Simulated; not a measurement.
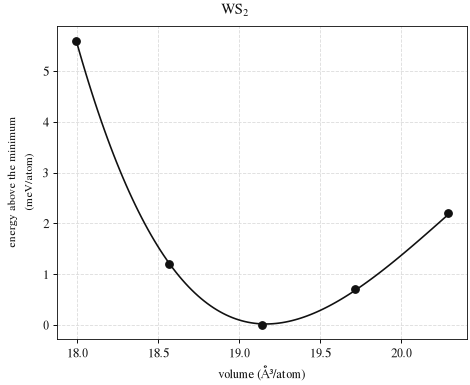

The figure shows the energy above the minimum against volume for WS₂, space group R3m (No. 160).

The given structure:
```
W S
1.0
     1.59113    0.91864    6.54785
    -1.59113    0.91864    6.54785
     0.00000   -1.83728    6.54785
W S
1 2
Direct
  0.00067 0.00067 0.00067
  0.25464 0.25464 0.25464
  0.41338 0.41338 0.41338
```

Method: third-order Birch-Murnaghan fit to density functional energies at scaled volumes of the given relaxed cell, shape and atoms relaxed at each volume (as far as symmetry leaves them free); energies count from the fitted minimum; plane waves with PAW datasets, Γ-centred k mesh. Level: r2SCAN, no spin polarisation.

wave cutoff 500 eV; k mesh 12×12×12; occupations Gaussian; smearing width 0.02 eV.

From this curve and the settings, what does the calculation give for the pressure and gap on the k mesh at the same points?

The pressure falls from 1.77 GPa at volume 17.993 Å³/atom to −0.52 GPa at 20.290 Å³/atom, and changes sign near 19.16 Å³/atom. The gap on the k mesh stays open and runs from 1.166 eV at volume 17.993 Å³/atom to 1.499 eV at 20.290 Å³/atom.

```tsv
volume (Å³/atom)	pressure (GPa)	gap on the k mesh (eV)
17.993	1.77	1.166
18.567	0.71	1.288
19.142	0.01	1.367
19.716	-0.39	1.430
20.290	-0.52	1.499
```

Caveats: pressure derivative unusual.

Wall time of the runs with 3 atoms in the input, where recorded: r2SCAN cell relaxation, 98 s; r2SCAN fixed-volume relaxation (4 runs), 92 s to 2.2 min each. They ran on one thread of Intel Xeon 6975P-C (Granite Rapids). The times give a sense of scale, and aren't a controlled comparison. The hosts were shared, so the times are rough. The program was a development build.
